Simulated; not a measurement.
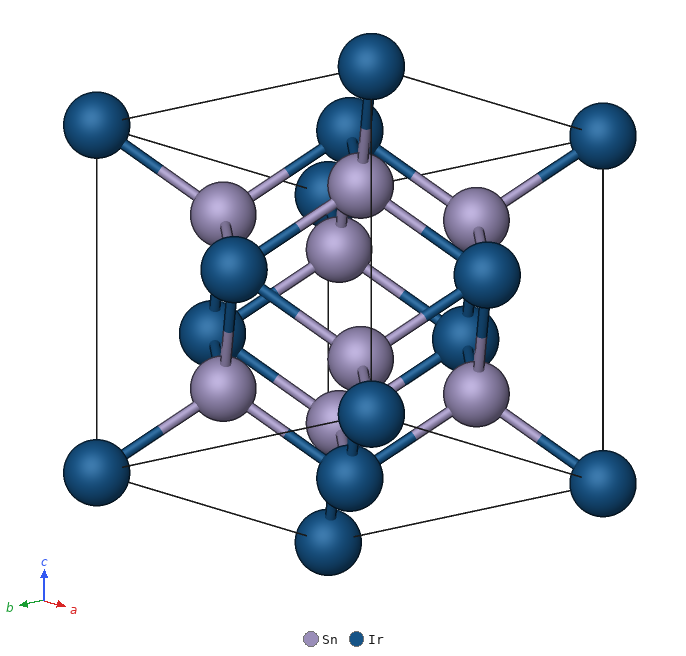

The figure gives a ball-and-stick picture of the atoms, viewed from a general direction. The lines enclose the conventional unit cell; boundary atoms appear with their images.

Sn$_{2}$Ir, space group Fm-3m (No. 225), a = 6.25 Å, b = 6.25 Å, c = 6.25 Å, α = 90.00°, β = 90.00°, γ = 90.00°.

Calculation details: DFT PBEsol, scalar-relativistic, plane waves, PAW; cutoff 420 eV, k-points about 0.18 Å⁻¹ apart, Gaussian smearing of 0.1 eV, no spin polarisation.

Question: Predict the gap.

Answer: A metal: bands cross the Fermi level.

Question: Which way would the volume go on relaxing?

Answer: The computed pressure is 6.4 GPa (compressed: it would expand).

The initial geometry was a structure as deposited in the Crystallography Open Database. The cell was then strained or its atoms displaced on purpose. The program was used for an electronic-structure calculation on it.

At this level of theory the run's own cell isn't at rest (compressed, at 6 GPa), so its distances can differ from those at equilibrium, the more so the softer the solid.

The PBEsol single point behind this (6 atoms in its input) took 39 s (wall time) on one thread of Arm Neoverse N1, with a peak memory of 0.56 GiB. Launch command: `dft run input.yaml --threads 1 --pin off --max-ram 1331MiB --backend cpu --events-out ev --progress --plain --runs-dir out`. The host was shared with other jobs. The program was a development build.
